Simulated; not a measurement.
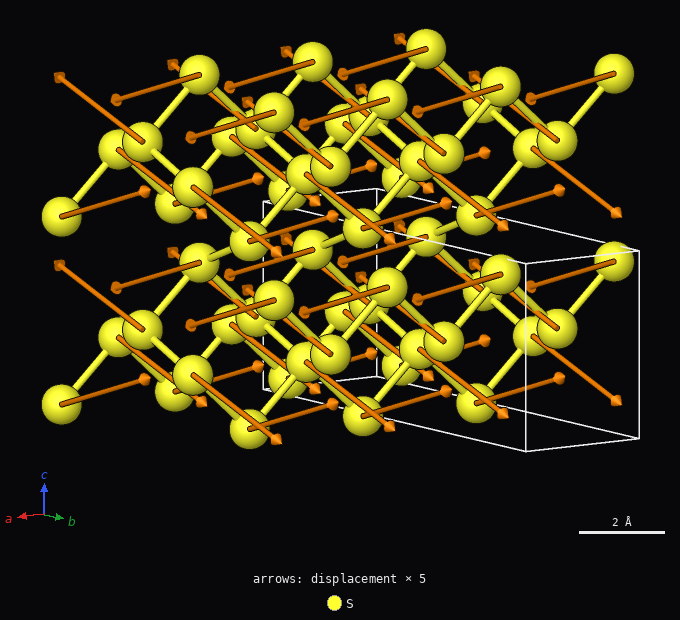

A relaxation of a crystal of S (a generated structure, set up in Cmce) (coarse preliminary run). The starting structure is drawn; orange arrows show the displacements (the part carried along by the change of the cell is left out), magnified 5 times.

Style: ball-and-stick. Shown: the conventional cell (2 times the calculation's cell), repeated 3 × 1 × 2 with one cell outlined, from a free direction. Lengths and directions refer to the drawn axes.

Case: P → S on all its sites, cell and atoms relaxed.

Method: DFT r2SCAN, scalar-relativistic, plane waves, PAW. Set-up: plane-wave cutoff 500 eV; k-point mesh 6 × 6 × 4; occupations gaussian; smearing width 0.1 eV; no spin polarisation; cell and atoms relaxed; force threshold 0.05 eV/Å; at most 60 steps.

Q: What did the optimiser do to the structure, and how much energy did it gain?

A: The largest moves relative to the cell, 0.78 Å, are those of S atoms. The volume changes by +45.2 %, with a 3.260 → 3.290 Å (+0.9 %), b 10.886 → 12.849 Å (+18.0 %), c 4.500 → 5.487 Å (+21.9 %). Near-neighbour distances that change, for instance: S–S 2.225 → 4.197 Å, S–S 2.184 → 2.102 Å. Near contacts open: S–S (2.22 → 4.20 Å). Bond angles that change, for instance: S–S–S 96.5° → 103.0°. The space group stays Cmce (No. 64). Over 9 accepted moves (10 points after the start) the energy falls by 3.236 eV per cell of the calculation. The largest force component goes from 1.6 to 0.013 eV/Å. Pressure: 10.62 GPa at the start and −0.05 GPa at the end. The SCF was repeated once at an unchanged geometry on a basis and grid sized afresh for the cell, which shifted the energy by 5.7 meV per cell of the calculation at most.

Timing: the r2SCAN cell relaxation behind this (4 atoms in its input) took 49 s of wall time on one thread of Intel Xeon 6975P-C (Granite Rapids), with a peak memory of 0.96 GiB. Command: `dft run input.yaml --threads 1 --pin off --max-ram 2560MiB --backend cpu --events-out ev --progress --plain --runs-dir out`. The host was shared, and the program was a development build.
